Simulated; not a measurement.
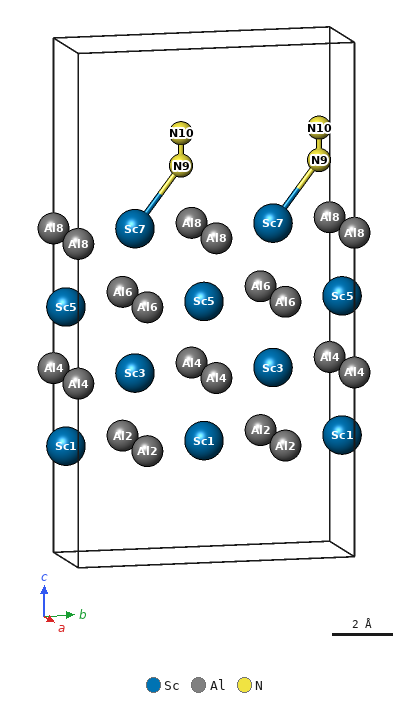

The input geometry (ball-and-stick view of the 1 × 2 repeat of the cell, with the vacuum cut short, seen slightly off an axis; atoms are numbered from 1 in the order of the input). An atom can appear more than once, as a periodic image.

Geometry relaxation, with input and output: Sc2Al2N (part 1 of 3)

- system: Sc2Al2N (slab, 10 atoms in the cell)
- method: DFT PBE, scalar-relativistic, plane waves, PAW, no spin polarisation

The structure derives from a Materials Project entry. The input holds or restrains some coordinates. It belongs to a series of runs on one base structure; here: N2 put at a hollow Al-Sc-Al site. Figures and captions count atoms from 1; the log counts them from 0 in places.

Output
```
Engine: dft, aarch64-unknown-linux-gnu
Pseudopotentials: kind: paw
Pseudopotential: Sc, paw, valence charge 11, recommended cutoff 420 eV (normal), Sc.paw
Pseudopotential: Al, paw, valence charge 3, recommended cutoff 420 eV (normal), Al.paw
Pseudopotential: N, paw, valence charge 5, recommended cutoff 420 eV (normal), N.paw
Functional definition: PBE
  parameter kappa = 0.804
  parameter beta = 0.06672455060314922
  exchange = pbe_x(kappa = kappa, mu = beta*pi^2/3)
  correlation = pbe_c(beta = beta)
Crystal: 10 atoms, lattice volume = 440.324 Å³
Basis set: ecut = 420 eV, 8599 PW (Γ), exchange–correlation on 48×64×384 points (8 copies of the dense FFT grid, shifted against one another)
Bands: 43, of which v1, the nominal top of the filled ones, is band 33 counted from 1 (32 counted from 0)
Symmetry: 2 space group operations
Space group: Pm (ITA 6), of the structure as read, at distance tolerance 7.6e-5 Å
k-points: 20 of 54 (time reversal used)
Non-local potential: Sc, projectors of the file, l = 0: 3, l = 1: 2, l = 2: 3, l = 3: 1
Non-local potential: Al, projectors of the file, l = 0: 2, l = 1: 2, l = 2: 1
Non-local potential: N, projectors of the file, l = 0: 2, l = 1: 2, l = 2: 1
PAW form: soft (Blöchl's): semilocal exchange-correlation on the pseudo side does not see the compensation charge
PAW one-centre angular grid: Sc, 590 points (default); XC on 64 Gauss nodes
PAW one-centre angular grid: Al, 110 points (default); XC on 64 Gauss nodes
PAW one-centre angular grid: N, 110 points (default); XC on 64 Gauss nodes
Initial density: superposition of atomic densities (neutral atoms: chi_scale 0, normalization atom), corrected by the library's trained network
Initial wavefunctions: pseudopotential atomic-orbital guess
Functional: x = pbe(κ = 0.804, μ = 0.2195149727645171), c = pbe(β = 0.06672455060314922)
SCF iter   1: F=—  HF=-11462.180029 eV  |F-HF|=—  |Δ(HF+E_count)|=         —  Δρ=5.79e-3  dr2=8.69e-1  ethr=1.77e-3  p=-0.130 e·Å  D=-5.35e-2 V/Å  ΔV_dip=1.46 eV  dr2_dipole=2.64e-4  V_vac-E_F(+/−)=5.39/3.93 eV  ⟨swp⟩=7.2  Hψ=3986  notcnv=0
efield: sawtooth ramp at fractional position 0.9838 (placed from the atoms, in the widest stretch of the axis that holds none; the zero of the levels goes with the place), width 0.0400; the density the first Hamiltonian is built on has a dipole p = -0.130 e·Å; the dipole correction subtracts the counter field D = -5.35e-2 V/Å, which shifts the + side's vacuum level by +1.46 eV against the − side's; the planar-averaged density in the ramp window peaks in size at 1.3e-5 e/Å³
preconditioner: auto → LDOS  [metal: Δε(μ)=0.007 eV  Ē_g=4.930 eV  σ=0.100 eV  W_gap=0.04  n_scr=56 (ndim 8)  ℏωp=10.0 eV  f_vac=0.516  D(μ)=6.28/eV (n_scr^D=30)  β→1.0]
SCF iter   2: F=—  HF=-11462.095835 eV  |F-HF|=—  |Δ(HF+E_count)|=   8.42e-2  Δρ=5.02e-3  dr2=4.21e-1  ethr=1.32e-3  p=0.002 e·Å  D=1.01e-3 V/Å  ΔV_dip=-0.03 eV  dr2_dipole=1.40e-1  V_vac-E_F(+/−)=3.96/3.99 eV  ⟨swp⟩=3.5  Hψ=1602  notcnv=0  defer=47
SCF iter   3: F=—  HF=-11462.068355 eV  |F-HF|=—  |Δ(HF+E_count)|=   2.75e-2  Δρ=2.07e-3  dr2=3.03e-2  ethr=6.38e-4  p=-0.044 e·Å  D=-1.80e-2 V/Å  ΔV_dip=0.49 eV  dr2_dipole=1.87e-3  V_vac-E_F(+/−)=4.46/3.97 eV  ⟨swp⟩=2.6  Hψ=1465  notcnv=0  defer=38
SCF iter   4: F=—  HF=-11462.066592 eV  |F-HF|=—  |Δ(HF+E_count)|=   1.76e-3  Δρ=1.37e-3  dr2=1.05e-2  ethr=4.58e-5  p=-0.031 e·Å  D=-1.28e-2 V/Å  ΔV_dip=0.35 eV  dr2_dipole=8.99e-4  V_vac-E_F(+/−)=4.32/3.98 eV  ⟨swp⟩=2.0  Hψ=1143  notcnv=0  defer=38
SCF iter   5: F=—  HF=-11462.065274 eV  |F-HF|=—  |Δ(HF+E_count)|=   1.32e-3  Δρ=3.21e-4  dr2=1.75e-3  ethr=1.59e-5  p=-0.031 e·Å  D=-1.29e-2 V/Å  ΔV_dip=0.35 eV  dr2_dipole=5.74e-4  V_vac-E_F(+/−)=4.33/3.98 eV  ⟨swp⟩=2.0  Hψ=991  notcnv=0  defer=40
SCF iter   6: F=—  HF=-11462.065374 eV  |F-HF|=—  |Δ(HF+E_count)|=   1.00e-4  Δρ=1.23e-4  dr2=1.53e-4  ethr=2.65e-6  p=-0.032 e·Å  D=-1.30e-2 V/Å  ΔV_dip=0.36 eV  dr2_dipole=2.14e-5  V_vac-E_F(+/−)=4.33/3.97 eV  ⟨swp⟩=2.0  Hψ=1057  notcnv=0  defer=40
SCF iter   7: F=-11462.065386 eV  HF=-11462.065384 eV  |F-HF|=2.38e-6  |Δ(HF+E_count)|=   9.55e-6  Δρ=2.87e-5  dr2=4.23e-6  ethr=3.41e-8  p=-0.032 e·Å  D=-1.33e-2 V/Å  ΔV_dip=0.36 eV  dr2_dipole=6.97e-7  V_vac-E_F(+/−)=4.34/3.97 eV  ⟨swp⟩=24.4  Hψ=8618  notcnv=0
SCF 1 converged in 7 iterations: F = -11462.065386 eV  dr2 = 4.23e-6
  greatest PAW one-centre occupation: 0.998 electrons in one spin orbital (limit 2), on the Sc atom at site 2 (counted from 0), in its partial waves of l = 0
relax step   1: F+E_penalty+E_count = -11462.06538617 eV  Δ(F+E_penalty+E_count) = +0.000e0 eV  max|allowed force component| = 2.529e0 eV/Å  Δτ_max = 0.0000 Å  (7 SCF iters, dr2 threshold 2.25e-5 eV, accepted)
Initial density: handed on by an earlier stage of this run
Initial wavefunctions: those handed on with the density
iter 1 solved again at ethr=8.77e-4 eV; its pass at ethr=3.10e-3 eV (dr2=5.79e-1 eV) is discarded
SCF iter   1: F=—  HF=-11462.411944 eV  |F-HF|=—  |Δ(HF+E_count)|=         —  Δρ=1.32e-2  dr2=5.92e-1  ethr=8.77e-4  p=-0.032 e·Å  D=-1.33e-2 V/Å  ΔV_dip=0.36 eV  dr2_dipole=1.61e-1  V_vac-E_F(+/−)=4.36/4.00 eV  ⟨swp⟩=1.2  Hψ=3373  notcnv=0  defer=30
efield: sawtooth ramp at fractional position 0.9838 (handed on by an earlier solve), width 0.0400; the density the first Hamiltonian is built on has a dipole p = -0.032 e·Å; the dipole correction subtracts the counter field D = -1.33e-2 V/Å, which shifts the + side's vacuum level by +0.36 eV against the − side's; the planar-averaged density in the ramp window peaks in size at 3.5e-7 e/Å³
preconditioner: auto → LDOS  [metal: Δε(μ)=0.057 eV  Ē_g=5.023 eV  σ=0.100 eV  W_gap=0.29  n_scr=56 (ndim 8)  ℏωp=10.0 eV  f_vac=0.516  D(μ)=5.71/eV (n_scr^D=26)  β→1.0]
SCF iter   2: F=—  HF=-11462.346568 eV  |F-HF|=—  |Δ(HF+E_count)|=   6.54e-2  Δρ=5.42e-3  dr2=1.14e-1  ethr=8.77e-4  p=-0.075 e·Å  D=-3.06e-2 V/Å  ΔV_dip=0.84 eV  dr2_dipole=1.41e-2  V_vac-E_F(+/−)=4.81/3.97 eV  ⟨swp⟩=2.1  Hψ=1304  notcnv=0  defer=30
SCF iter   3: F=—  HF=-11462.318627 eV  |F-HF|=—  |Δ(HF+E_count)|=   2.79e-2  Δρ=1.86e-3  dr2=1.66e-2  ethr=1.72e-4  p=-0.058 e·Å  D=-2.40e-2 V/Å  ΔV_dip=0.66 eV  dr2_dipole=1.01e-4  V_vac-E_F(+/−)=4.63/3.97 eV  ⟨swp⟩=2.0  Hψ=1354  notcnv=0  defer=31
SCF iter   4: F=—  HF=-11462.316359 eV  |F-HF|=—  |Δ(HF+E_count)|=   2.27e-3  Δρ=4.88e-4  dr2=1.09e-3  ethr=2.52e-5  p=-0.062 e·Å  D=-2.54e-2 V/Å  ΔV_dip=0.69 eV  dr2_dipole=3.76e-6  V_vac-E_F(+/−)=4.67/3.97 eV  ⟨swp⟩=2.0  Hψ=1053  notcnv=0  defer=35
SCF iter   5: F=—  HF=-11462.316317 eV  |F-HF|=—  |Δ(HF+E_count)|=   4.22e-5  Δρ=1.07e-4  dr2=8.06e-5  ethr=1.52e-7  p=-0.062 e·Å  D=-2.53e-2 V/Å  ΔV_dip=0.69 eV  dr2_dipole=2.64e-6  V_vac-E_F(+/−)=4.66/3.97 eV  ⟨swp⟩=22.9  Hψ=9009  notcnv=0
SCF iter   6: F=-11462.316348 eV  HF=-11462.316357 eV  |F-HF|=8.46e-6  |Δ(HF+E_count)|=   4.01e-5  Δρ=4.78e-5  dr2=2.02e-5  ethr=1.22e-7  p=-0.062 e·Å  D=-2.54e-2 V/Å  ΔV_dip=0.69 eV  dr2_dipole=1.10e-6  V_vac-E_F(+/−)=4.66/3.97 eV  ⟨swp⟩=15.2  Hψ=8460  notcnv=0
SCF 2 converged in 6 iterations: F = -11462.316348 eV  dr2 = 2.02e-5
[... from here on the iterations of each SCF are left out, up to the last one ...]
relax step   2: F+E_penalty+E_count = -11462.31634838 eV  Δ(F+E_penalty+E_count) = -2.510e-1 eV  max|allowed force component| = 3.236e0 eV/Å  Δτ_max = 0.1949 Å  (6 SCF iters, dr2 threshold 1.00e-4 eV, accepted)
efield: sawtooth ramp at fractional position 0.9838 (handed on by an earlier solve), width 0.0400; the density the first Hamiltonian is built on has a dipole p = -0.062 e·Å; the dipole correction subtracts the counter field D = -2.54e-2 V/Å, which shifts the + side's vacuum level by +0.69 eV against the − side's; the planar-averaged density in the ramp window peaks in size at 3.8e-7 e/Å³
preconditioner: auto → LDOS  [metal: Δε(μ)=0.041 eV  Ē_g=5.005 eV  σ=0.100 eV  W_gap=0.22  n_scr=56 (ndim 8)  ℏωp=10.0 eV  f_vac=0.515  D(μ)=5.30/eV (n_scr^D=22)  β→1.0]
SCF 3 converged in 5 iterations: F = -11462.470404 eV  dr2 = 6.08e-5
relax step   3: F+E_penalty+E_count = -11462.47040374 eV  Δ(F+E_penalty+E_count) = -1.541e-1 eV  max|allowed force component| = 3.272e0 eV/Å  Δτ_max = 0.1950 Å  (5 SCF iters, dr2 threshold 1.00e-4 eV, accepted)
efield: sawtooth ramp at fractional position 0.9838 (handed on by an earlier solve), width 0.0400; the density the first Hamiltonian is built on has a dipole p = -0.074 e·Å; the dipole correction subtracts the counter field D = -3.04e-2 V/Å, which shifts the + side's vacuum level by +0.83 eV against the − side's; the planar-averaged density in the ramp window peaks in size at 8.2e-7 e/Å³
preconditioner: auto → LDOS  [metal: Δε(μ)=0.032 eV  Ē_g=5.039 eV  σ=0.100 eV  W_gap=0.18  n_scr=56 (ndim 8)  ℏωp=10.0 eV  f_vac=0.515  D(μ)=7.09/eV (n_scr^D=32)  β→1.0]
SCF 4 converged in 5 iterations: F = -11462.587038 eV  dr2 = 4.71e-5
relax step   4: F+E_penalty+E_count = -11462.58703751 eV  Δ(F+E_penalty+E_count) = -1.166e-1 eV  max|allowed force component| = 1.519e0 eV/Å  Δτ_max = 0.1946 Å  (5 SCF iters, dr2 threshold 1.00e-4 eV, accepted)
efield: sawtooth ramp at fractional position 0.9838 (handed on by an earlier solve), width 0.0400; the density the first Hamiltonian is built on has a dipole p = -0.061 e·Å; the dipole correction subtracts the counter field D = -2.51e-2 V/Å, which shifts the + side's vacuum level by +0.68 eV against the − side's; the planar-averaged density in the ramp window peaks in size at 7.8e-7 e/Å³
preconditioner: auto → LDOS  [metal: Δε(μ)=0.044 eV  Ē_g=5.099 eV  σ=0.100 eV  W_gap=0.24  n_scr=56 (ndim 8)  ℏωp=10.0 eV  f_vac=0.513  D(μ)=7.07/eV (n_scr^D=32)  β→1.0]
SCF 5 converged in 5 iterations: F = -11462.640883 eV  dr2 = 5.29e-5
relax step   5: F+E_penalty+E_count = -11462.64088318 eV  Δ(F+E_penalty+E_count) = -5.385e-2 eV  max|allowed force component| = 5.157e-1 eV/Å  Δτ_max = 0.1928 Å  (5 SCF iters, dr2 threshold 1.00e-4 eV, accepted)
efield: sawtooth ramp at fractional position 0.9838 (handed on by an earlier solve), width 0.0400; the density the first Hamiltonian is built on has a dipole p = -0.047 e·Å; the dipole correction subtracts the counter field D = -1.95e-2 V/Å, which shifts the + side's vacuum level by +0.53 eV against the − side's; the planar-averaged density in the ramp window peaks in size at 3.6e-7 e/Å³
preconditioner: auto → LDOS  [metal: Δε(μ)=0.034 eV  Ē_g=5.103 eV  σ=0.100 eV  W_gap=0.19  n_scr=56 (ndim 8)  ℏωp=10.0 eV  f_vac=0.513  D(μ)=6.71/eV (n_scr^D=32)  β→1.0]
SCF 6 converged in 5 iterations: F = -11462.659920 eV  dr2 = 2.22e-5
relax step   6: F+E_penalty+E_count = -11462.65991955 eV  Δ(F+E_penalty+E_count) = -1.904e-2 eV  max|allowed force component| = 1.774e-1 eV/Å  Δτ_max = 0.2000 Å  (5 SCF iters, dr2 threshold 3.06e-5 eV, accepted)
efield: sawtooth ramp at fractional position 0.9838 (handed on by an earlier solve), width 0.0400; the density the first Hamiltonian is built on has a dipole p = -0.051 e·Å; the dipole correction subtracts the counter field D = -2.10e-2 V/Å, which shifts the + side's vacuum level by +0.57 eV against the − side's; the planar-averaged density in the ramp window peaks in size at 4.4e-7 e/Å³
preconditioner: auto → LDOS  [metal: Δε(μ)=0.023 eV  Ē_g=5.089 eV  σ=0.100 eV  W_gap=0.13  n_scr=56 (ndim 8)  ℏωp=10.0 eV  f_vac=0.512  D(μ)=7.09/eV (n_scr^D=32)  β→1.0]
SCF 7 converged in 7 iterations: F = -11462.668640 eV  dr2 = 2.07e-6
  Residual-converged pass: ⟨swp⟩=1.0  Hψ=940  notcnv=0  max |occ|·‖R‖ = 7.1e-9 eV (tolerance 1.0e-8 eV)  dr2=2.07e-6  dr2_onsite=3.87e-8  max |Δocc| = 4.1e-10
relax step   7: F+E_penalty+E_count = -11462.66863972 eV  Δ(F+E_penalty+E_count) = -8.720e-3 eV  max|allowed force component| = 4.685e-1 eV/Å  Δτ_max = 0.1978 Å  (7 SCF iters, dr2 threshold 3.62e-6 eV, accepted)
efield: sawtooth ramp at fractional position 0.9838 (handed on by an earlier solve), width 0.0400; the density the first Hamiltonian is built on has a dipole p = -0.056 e·Å; the dipole correction subtracts the counter field D = -2.30e-2 V/Å, which shifts the + side's vacuum level by +0.63 eV against the − side's; the planar-averaged density in the ramp window peaks in size at 5.0e-7 e/Å³
preconditioner: auto → LDOS  [metal: Δε(μ)=0.033 eV  Ē_g=5.094 eV  σ=0.100 eV  W_gap=0.18  n_scr=56 (ndim 8)  ℏωp=10.0 eV  f_vac=0.512  D(μ)=6.88/eV (n_scr^D=32)  β→1.0]
SCF 8 converged in 5 iterations: F = -11462.675008 eV  dr2 = 1.60e-5
relax step   8: F+E_penalty+E_count = -11462.67500779 eV  Δ(F+E_penalty+E_count) = -6.368e-3 eV  max|allowed force component| = 2.515e-1 eV/Å  Δτ_max = 0.1990 Å  (5 SCF iters, dr2 threshold 2.60e-5 eV, accepted)
efield: sawtooth ramp at fractional position 0.9838 (handed on by an earlier solve), width 0.0400; the density the first Hamiltonian is built on has a dipole p = -0.054 e·Å; the dipole correction subtracts the counter field D = -2.24e-2 V/Å, which shifts the + side's vacuum level by +0.61 eV against the − side's; the planar-averaged density in the ramp window peaks in size at 7.5e-7 e/Å³
preconditioner: auto → LDOS  [metal: Δε(μ)=0.030 eV  Ē_g=5.098 eV  σ=0.100 eV  W_gap=0.16  n_scr=56 (ndim 8)  ℏωp=10.0 eV  f_vac=0.512  D(μ)=7.54/eV (n_scr^D=36)  β→1.0]
SCF 9 converged in 7 iterations: F = -11462.679924 eV  dr2 = 1.66e-6
relax step   9: F+E_penalty+E_count = -11462.67992358 eV  Δ(F+E_penalty+E_count) = -4.916e-3 eV  max|allowed force component| = 7.130e-2 eV/Å  Δτ_max = 0.1952 Å  (7 SCF iters, dr2 threshold 1.82e-5 eV, accepted)
efield: sawtooth ramp at fractional position 0.9838 (handed on by an earlier solve), width 0.0400; the density the first Hamiltonian is built on has a dipole p = -0.052 e·Å; the dipole correction subtracts the counter field D = -2.15e-2 V/Å, which shifts the + side's vacuum level by +0.59 eV against the − side's; the planar-averaged density in the ramp window peaks in size at 4.9e-7 e/Å³
preconditioner: auto → LDOS  [metal: Δε(μ)=0.040 eV  Ē_g=5.094 eV  σ=0.100 eV  W_gap=0.22  n_scr=56 (ndim 8)  ℏωp=10.0 eV  f_vac=0.512  D(μ)=7.13/eV (n_scr^D=32)  β→1.0]
SCF 10 converged in 9 iterations: F = -11462.681302 eV  dr2 = 6.01e-9
relax step  10: F+E_penalty+E_count = -11462.68130190 eV  Δ(F+E_penalty+E_count) = -1.378e-3 eV  max|allowed force component| = 6.302e-2 eV/Å  Δτ_max = 0.1358 Å  (9 SCF iters, accepted)
SCF iter   1: F=—  HF=-11462.685982 eV  |F-HF|=—  |Δ(HF+E_count)|=         —  Δρ=3.17e-3  dr2=1.67e-2  ethr=2.03e-4  p=-0.053 e·Å  D=-2.17e-2 V/Å  ΔV_dip=0.59 eV  dr2_dipole=1.27e-5  V_vac-E_F(+/−)=4.56/3.97 eV  ⟨swp⟩=3.8  Hψ=1781  notcnv=0  defer=47
efield: sawtooth ramp at fractional position 0.9838 (handed on by an earlier solve), width 0.0400; the density the first Hamiltonian is built on has a dipole p = -0.053 e·Å; the dipole correction subtracts the counter field D = -2.17e-2 V/Å, which shifts the + side's vacuum level by +0.59 eV against the − side's; the planar-averaged density in the ramp window peaks in size at 5.0e-7 e/Å³
preconditioner: auto → LDOS  [metal: Δε(μ)=0.042 eV  Ē_g=5.087 eV  σ=0.100 eV  W_gap=0.23  n_scr=56 (ndim 8)  ℏωp=10.0 eV  f_vac=0.511  D(μ)=7.26/eV (n_scr^D=32)  β→1.0]
SCF iter   2: F=—  HF=-11462.684216 eV  |F-HF|=—  |Δ(HF+E_count)|=   1.77e-3  Δρ=1.57e-3  dr2=8.08e-3  ethr=2.53e-5  p=-0.053 e·Å  D=-2.17e-2 V/Å  ΔV_dip=0.59 eV  dr2_dipole=3.56e-5  V_vac-E_F(+/−)=4.56/3.97 eV  ⟨swp⟩=2.0  Hψ=1331  notcnv=0  defer=48
SCF iter   3: F=—  HF=-11462.681185 eV  |F-HF|=—  |Δ(HF+E_count)|=   3.03e-3  Δρ=1.71e-4  dr2=4.03e-5  ethr=1.22e-5  p=-0.053 e·Å  D=-2.16e-2 V/Å  ΔV_dip=0.59 eV  dr2_dipole=3.35e-6  V_vac-E_F(+/−)=4.56/3.97 eV  ⟨swp⟩=2.0  Hψ=1018  notcnv=0  defer=48
SCF iter   4: F=—  HF=-11462.681436 eV  |F-HF|=—  |Δ(HF+E_count)|=   2.51e-4  Δρ=1.98e-5  dr2=2.04e-6  ethr=6.11e-8  p=-0.053 e·Å  D=-2.16e-2 V/Å  ΔV_dip=0.59 eV  dr2_dipole=2.09e-7  V_vac-E_F(+/−)=4.56/3.97 eV  ⟨swp⟩=2.5  Hψ=1355  notcnv=0  defer=48
SCF iter   5: F=—  HF=-11462.681438 eV  |F-HF|=—  |Δ(HF+E_count)|=   1.16e-6  Δρ=1.03e-5  dr2=4.95e-7  ethr=3.10e-9  p=-0.053 e·Å  D=-2.16e-2 V/Å  ΔV_dip=0.59 eV  dr2_dipole=4.02e-8  V_vac-E_F(+/−)=4.56/3.97 eV  ⟨swp⟩=2.0  Hψ=1340  notcnv=0  defer=48
SCF iter   6: F=-11462.681438 eV  HF=-11462.681438 eV  |F-HF|=1.38e-7  |Δ(HF+E_count)|=   1.94e-7  Δρ=2.90e-6  dr2=5.93e-8  ethr=1.52e-10  p=-0.053 e·Å  D=-2.16e-2 V/Å  ΔV_dip=0.59 eV  dr2_dipole=1.13e-8  V_vac-E_F(+/−)=4.56/3.97 eV  ⟨swp⟩=16.5  Hψ=6825  notcnv=0
SCF 11 converged in 6 iterations: F = -11462.681438 eV  dr2 = 5.93e-8
relax step  11: F+E_penalty+E_count = -11462.68143796 eV  Δ(F+E_penalty+E_count) = -1.361e-4 eV  max|allowed force component| = 2.173e-2 eV/Å  Δτ_max = 0.0445 Å  (6 SCF iters, accepted)
```

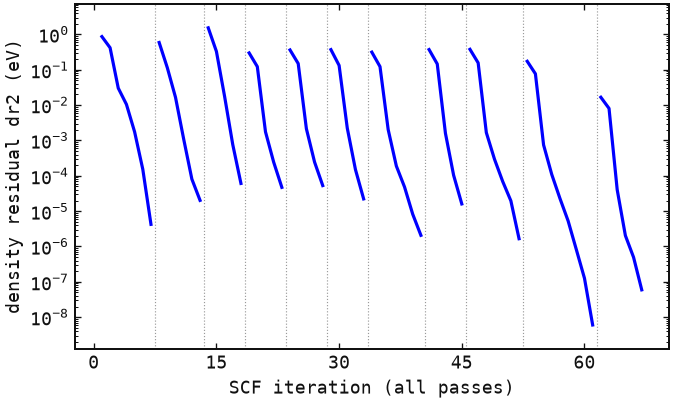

Convergence of the self-consistent field: density residual dr2 against the SCF iteration. The dotted lines part the SCF passes of the relaxation: geometry steps, rejected trials and re-solves on a re-selected basis. The 11 passes take 5 to 9 iterations each, 67 in all.

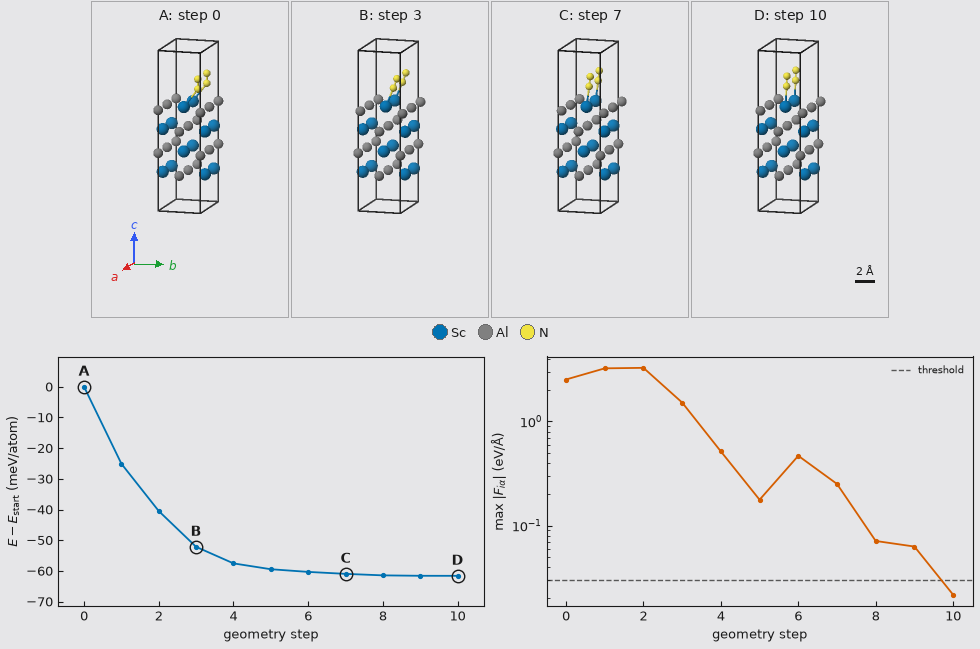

Frames of the restrained relaxation (ball-and-stick view of the 2 × 1 repeat of the cell, with the vacuum cut short, seen slightly off an axis) above the curves, on which the letters mark them (the first geometry is step 0 here and step 1 in the log).

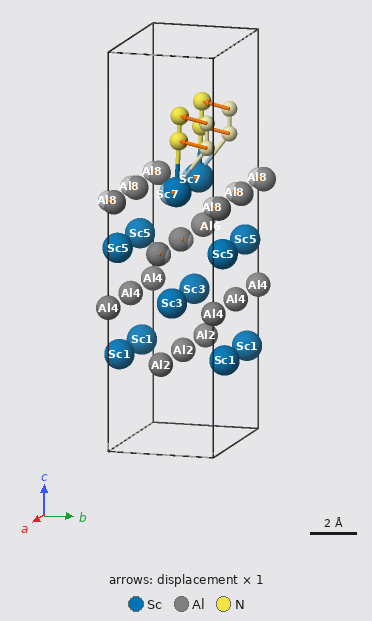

Start (faint) and end (solid) with the displacements as orange arrows, at true length (ball-and-stick view of the 2 × 1 repeat of the cell, with the vacuum cut short, seen slightly off an axis). The atom that moves furthest is N9 (1.30 Å). Largest moves by element: N 1.30 Å, Al 0.26 Å, Sc 0.21 Å. The cell stays as it was. Among the contacts that change: Sc7–N9 2.620 → 2.277 Å, N9–N10 1.100 → 1.116 Å. Among the angles that change: Sc7–N9–N10 142.6° → 179.2°. After 10 geometry steps the energy has fallen by 61.6 meV per atom. Largest force component left free by the constraints: 2.5 eV/Å at the start, 0.022 eV/Å at the end. (Atoms are counted from 1 in the order of the input.)

Run time: the PBE relaxation behind this (10 atoms in its input) took 7.4 min (wall time) on one thread of Arm Neoverse V2, with a peak memory of 0.74 GiB. Launch command: `dft run input.yaml --threads 1 --pin off --max-ram 2560MiB --backend cpu --events-out ev --progress --plain --runs-dir out`. The host was shared, and the program was a development build.
